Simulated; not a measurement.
**What a change does: geometry relaxation on PbO₂**

System: PbO₂ (Fm-3m, 3 atoms in the cell).
Method of the first run: Kohn-Sham DFT of a periodic cell, PBE with D3(BJ), built-in PAW, no spin polarisation.

The structure derives from a Materials Project entry. Text and figures count atoms from 1; the logs count them from 0 in places.

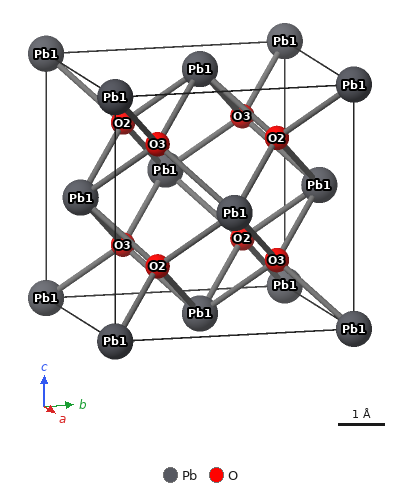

The starting structure (ball-and-stick view of the cell 4 times as large as that of the calculation, set on its symmetry axes, seen slightly off an axis; atoms are numbered from 1 in the order of the input). An atom can appear more than once, as a periodic image. Near neighbours in the periodic cell (some may lie outside the picture): Pb has 8 O at 2.34 Å; O has 4 Pb at 2.34 Å.

Input, the first run:
```yaml
crystal:
  lattice:
    - [0.0, 2.701992, 2.701992]
    - [2.701992, 0.0, 2.701992]
    - [2.701992, 2.701992, 0.0]
  atoms:
    - { symbol: Pb, position: [0.0, 0.0, 0.0] }
    - { symbol: O, position: [0.75, 0.75, 0.75] }
    - { symbol: O, position: [0.25, 0.25, 0.25] }
hamiltonian:
  xc: pbe
  pseudopotentials: { kind: paw }
  dispersion: d3bj
kpoints:
  mp_grid: { grid: [9, 9, 9] }
scf:
  occupations: { method: fermi_dirac, width: 0.05 }
output:
  forces: true
  stress: true
  eigenvalues: true
relax:
  f_tol: 0.01
  max_steps: 40
  cell: { stress_tol: 0.05 }
```

Launched with:
```bash
dft run input.yaml --threads 2 --pin off --max-ram 5632MiB --backend cpu --events-out ev --progress --plain --runs-dir out
```

Hardware: 2 threads of Intel Xeon @ 2.50GHz (Skylake/Cascade Lake), 16 GiB of memory available, shared host.

Output, shortened to warnings, some set-up lines, iterations and results (the first run):
```
Basis set: ecut = 420 eV, 749 PW (Γ), exchange–correlation on 54×54×54 points (8 copies of the dense FFT grid, shifted against one another)
Symmetry: 48 space group operations
k-points: 35 of 729
Initial density: superposition of atomic densities (neutral atoms: chi_scale 0, normalization atom), corrected by the library's trained network
[...]
SCF iter   1: F=—  HF=-13039.087618 eV  |F-HF|=—  |Δ(HF+E_count)|=         —  Δρ=2.34e-3  dr2=2.02e-3  ethr=1.77e-3  ⟨swp⟩=6.1  Hψ=3159  notcnv=0
SCF iter   2: F=—  HF=-13039.085105 eV  |F-HF|=—  |Δ(HF+E_count)|=   2.51e-3  Δρ=1.01e-3  dr2=1.31e-4  ethr=7.78e-6  ⟨swp⟩=2.1  Hψ=1472  notcnv=0
SCF iter   3: F=—  HF=-13039.085285 eV  |F-HF|=—  |Δ(HF+E_count)|=   1.80e-4  Δρ=4.51e-4  dr2=2.38e-5  ethr=5.05e-7  ⟨swp⟩=2.4  Hψ=1048  notcnv=0
SCF iter   4: F=—  HF=-13039.085341 eV  |F-HF|=—  |Δ(HF+E_count)|=   5.58e-5  Δρ=7.48e-5  dr2=1.21e-6  ethr=9.16e-8  ⟨swp⟩=2.3  Hψ=908  notcnv=0
SCF iter   5: F=—  HF=-13039.085341 eV  |F-HF|=—  |Δ(HF+E_count)|=   2.93e-7  Δρ=3.28e-5  dr2=4.03e-7  ethr=4.66e-9  ⟨swp⟩=2.0  Hψ=1053  notcnv=0
[... 32 lines ...]
SCF iter   3: F=—  HF=-13039.090638 eV  |F-HF|=—  |Δ(HF+E_count)|=  2.36e-11  Δρ=2.40e-6  dr2=1.21e-9  ethr=2.08e-11  ⟨swp⟩=2.2  Hψ=874  notcnv=0
SCF iter   4: F=—  HF=-13039.090638 eV  |F-HF|=—  |Δ(HF+E_count)|=  3.67e-10  Δρ=9.48e-7  dr2=3.52e-10  ethr=4.66e-12  ⟨swp⟩=2.6  Hψ=937  notcnv=0
SCF iter   5: F=-13039.090638 eV  HF=-13039.090638 eV  |F-HF|=1.82e-12  |Δ(HF+E_count)|=  9.64e-11  Δρ=7.03e-8  dr2=1.10e-12  ethr=1.00e-12  ⟨swp⟩=6.2  Hψ=3600  notcnv=0
SCF 6 converged in 5 iterations: F = -13039.090638 eV  dr2 = 1.10e-12
relax step   6: F+E_penalty+E_count = -13039.09063773 eV  Δ(F+E_penalty+E_count) = +1.242e-5 eV  max|allowed force component| = 6.476e-17 eV/Å  Δτ_max = 0.0000 Å  P = -0.005 …
basis re-selected at this cell: Δ(F+E_penalty+E_count) = +1.242e-5 eV, ΔP = -0.003 GPa vs the last step (what re-selecting the basis moved, of the pressure what is left beyond the Pulay correction that the steps carried, after the strain that the cell walked since its last selection, with what the …
SCF converged after 5 iterations
Free energy (F): -13039.090638 eV
Harris-Foulkes:  -13039.090638 eV  (|F-HF|=1.82e-12)
Internal energy: -13039.084776 eV  (E = F + TS)
E sigma→0 (E₀):  -13039.087707 eV
Entropy (-TS):   -0.005862 eV (-1.954 meV/atom)
Fermi energy:    9.929773 eV
--- Per-component energies (eV) ---
  E_band       = 1.365212
  E_kinetic    = 639.861333
  E_local      = -1489.494140  (includes V_loc(G=0)·N_el)
  E_nonlocal   = 451.548929
  E_hartree    = 569.114981
  E_xc         = -363.649921
  E_vxc        = -315.528457  (∫ρ·V_xc dr)
  E_paw        = -10732.543449  (= ΣΔE_a)
  E_vpaw       = -423.257273  (= ΣTr[D̂ρ^β])
  E_aug_tail   = 0.004852  (compensation charges beyond the density's cutoff)
  E_ewald      = -2113.232049
  E_disp       = -0.695313  (pairwise vdW)
  E_smearing   = -0.005862  (= −TS)
  E_closure    = 0.000000  (closes the sum)
  Σ components = -13039.090638   (vs F -13039.090638, Δ=0.00e0)
--- Forces (eV/Å), atoms counted from 1 ---
  atom   1  Pb    -0.00000000     0.00000000    -0.00000000
  atom   2  O     -0.00000000    -0.00000000    -0.00000000
  atom   3  O      0.00000000     0.00000000     0.00000000
  max |Σ_I F_I| component: 2.78e-17 eV/Å
--- Stress (GPa, compression-positive) ---
       -0.005321      -0.000000      -0.000000
       -0.000000      -0.005321      -0.000000
       -0.000000      -0.000000      -0.005321
  P = ⅓ Tr σ = -0.0053 GPa (-0.053 kbar)
--- Relaxed structure (4 steps of the walk, 4 accepted, 2 SCFs on fresh bases) ---
  F+E_penalty+E_count = -13039.09063773 eV   max|allowed force component| = 6.476e-17 eV/Å   (the final SCF, on the basis selected at the relaxed cell)
  cell:  # Å, volume = 38.7501 Å³
    - [-3.120909610948027e-34, 2.6858459321859205, 2.6858459321859205]
    - [2.6858459321859205, -1.0445518426636482e-33, 2.6858459321859205]
    - [2.6858459321859205, 2.6858459321859205, -4.9042955816620045e-34]
  atoms:
    - { symbol: Pb, position: [2.613686895803845e-34, -3.0823778642766893e-34, -1.94174182417149e-34] }
[...]
```

For the second run the input was changed thus:
```diff
-  dispersion: d3bj
+  dispersion: d4
```

What does this change do to the results?

The total energies belong to different models, so their difference says nothing on which is more stable or more accurate. The volume per atom goes from 12.92 to 12.90 Å³. The number of SCF iterations is the same.

Output, shortened to warnings, some set-up lines, iterations and results (the second run):
```
Basis set: ecut = 420 eV, 749 PW (Γ), exchange–correlation on 54×54×54 points (8 copies of the dense FFT grid, shifted against one another)
Symmetry: 48 space group operations
k-points: 35 of 729
Initial density: superposition of atomic densities (neutral atoms: chi_scale 0, normalization atom), corrected by the library's trained network
[...]
SCF iter   1: F=—  HF=-13039.222052 eV  |F-HF|=—  |Δ(HF+E_count)|=         —  Δρ=2.34e-3  dr2=2.02e-3  ethr=1.77e-3  ⟨swp⟩=6.1  Hψ=3159  notcnv=0
SCF iter   2: F=—  HF=-13039.219539 eV  |F-HF|=—  |Δ(HF+E_count)|=   2.51e-3  Δρ=1.01e-3  dr2=1.31e-4  ethr=7.78e-6  ⟨swp⟩=2.1  Hψ=1472  notcnv=0
SCF iter   3: F=—  HF=-13039.219719 eV  |F-HF|=—  |Δ(HF+E_count)|=   1.80e-4  Δρ=4.51e-4  dr2=2.38e-5  ethr=5.05e-7  ⟨swp⟩=2.4  Hψ=1048  notcnv=0
SCF iter   4: F=—  HF=-13039.219775 eV  |F-HF|=—  |Δ(HF+E_count)|=   5.58e-5  Δρ=7.48e-5  dr2=1.21e-6  ethr=9.16e-8  ⟨swp⟩=2.3  Hψ=908  notcnv=0
SCF iter   5: F=—  HF=-13039.219775 eV  |F-HF|=—  |Δ(HF+E_count)|=   2.93e-7  Δρ=3.28e-5  dr2=4.03e-7  ethr=4.66e-9  ⟨swp⟩=2.0  Hψ=1053  notcnv=0
[... 32 lines ...]
SCF iter   3: F=—  HF=-13039.226093 eV  |F-HF|=—  |Δ(HF+E_count)|=  3.55e-10  Δρ=3.80e-6  dr2=1.87e-9  ethr=4.61e-11  ⟨swp⟩=2.0  Hψ=797  notcnv=0
SCF iter   4: F=—  HF=-13039.226093 eV  |F-HF|=—  |Δ(HF+E_count)|=  6.00e-10  Δρ=1.26e-6  dr2=3.09e-10  ethr=7.19e-12  ⟨swp⟩=2.8  Hψ=984  notcnv=0
SCF iter   5: F=-13039.226093 eV  HF=-13039.226093 eV  |F-HF|=1.09e-11  |Δ(HF+E_count)|=  1.82e-11  Δρ=2.82e-7  dr2=2.01e-11  ethr=1.00e-12  ⟨swp⟩=6.1  Hψ=3555  notcnv=0
SCF 6 converged in 5 iterations: F = -13039.226093 eV  dr2 = 2.01e-11
relax step   6: F+E_penalty+E_count = -13039.22609281 eV  Δ(F+E_penalty+E_count) = +1.874e-4 eV  max|allowed force component| = 1.388e-16 eV/Å  Δτ_max = 0.0000 Å  P = -0.007 …
basis re-selected at this cell: Δ(F+E_penalty+E_count) = +1.874e-4 eV, ΔP = -0.004 GPa vs the last step (what re-selecting the basis moved, of the pressure what is left beyond the Pulay correction that the steps carried, after the strain that the cell walked since its last selection, with what the …
SCF converged after 5 iterations
Free energy (F): -13039.226093 eV
Harris-Foulkes:  -13039.226093 eV  (|F-HF|=1.09e-11)
Internal energy: -13039.220233 eV  (E = F + TS)
E sigma→0 (E₀):  -13039.223163 eV
Entropy (-TS):   -0.005860 eV (-1.953 meV/atom)
Fermi energy:    9.956622 eV
--- Per-component energies (eV) ---
  E_band       = 1.978014
  E_kinetic    = 639.968457
  E_local      = -1487.970873  (includes V_loc(G=0)·N_el)
  E_nonlocal   = 451.568233
  E_hartree    = 568.641836
  E_xc         = -363.669420
  E_vxc        = -315.557691  (∫ρ·V_xc dr)
  E_paw        = -10732.585766  (= ΣΔE_a)
  E_vpaw       = -423.318690  (= ΣTr[D̂ρ^β])
  E_aug_tail   = 0.004851  (compensation charges beyond the density's cutoff)
  E_ewald      = -2114.345664
  E_disp       = -0.831887  (pairwise vdW)
  E_smearing   = -0.005860  (= −TS)
  E_closure    = 0.000000  (closes the sum)
  Σ components = -13039.226093   (vs F -13039.226093, Δ=0.00e0)
--- Forces (eV/Å), atoms counted from 1 ---
  atom   1  Pb    -0.00000000     0.00000000     0.00000000
  atom   2  O      0.00000000     0.00000000     0.00000000
  atom   3  O     -0.00000000    -0.00000000    -0.00000000
  max |Σ_I F_I| component: 1.39e-17 eV/Å
--- Stress (GPa, compression-positive) ---
       -0.006845      -0.000000      -0.000000
       -0.000000      -0.006845      -0.000000
       -0.000000      -0.000000      -0.006845
  P = ⅓ Tr σ = -0.0068 GPa (-0.068 kbar)
--- Relaxed structure (4 steps of the walk, 4 accepted, 2 SCFs on fresh bases) ---
  F+E_penalty+E_count = -13039.22609281 eV   max|allowed force component| = 1.388e-16 eV/Å   (the final SCF, on the basis selected at the relaxed cell)
  cell:  # Å, volume = 38.6889 Å³
    - [-3.948913325494083e-34, 2.6844313115712, 2.6844313115712]
    - [2.6844313115712, 1.0190744065791182e-33, 2.6844313115712]
    - [2.6844313115712, 2.6844313115712, 3.1846075205597446e-34]
  atoms:
    - { symbol: Pb, position: [1.932306131406855e-34, -2.190936923250616e-34, -2.0263536920773134e-34] }
[...]
```

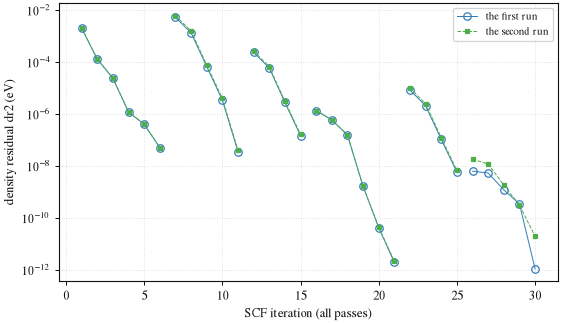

Convergence of the two runs: density residual dr2 against the SCF iteration. A break in a curve parts two SCF passes. The first run takes 30 iterations in all, and the second run takes 30.

The two runs side by side:

```tsv
quantity	the first run	the second run
outcome	converged	converged
free energy per atom (eV)	−4346.3635	−4346.4087
energy per atom, smearing taken to zero (eV)	−4346.3626	−4346.4077
gap on the mesh (eV)	0.00	0.00
pressure (GPa)	−0.01	−0.01
volume per atom (Å³)	12.92	12.90
largest force (eV/Å)	0.000	0.000
SCF iterations	30	30
irreducible k-points	35	35
wall time (shared host)	6 s	6.8 s
```

For both runs: Spin–orbit coupling is left out, which matters for Pb.
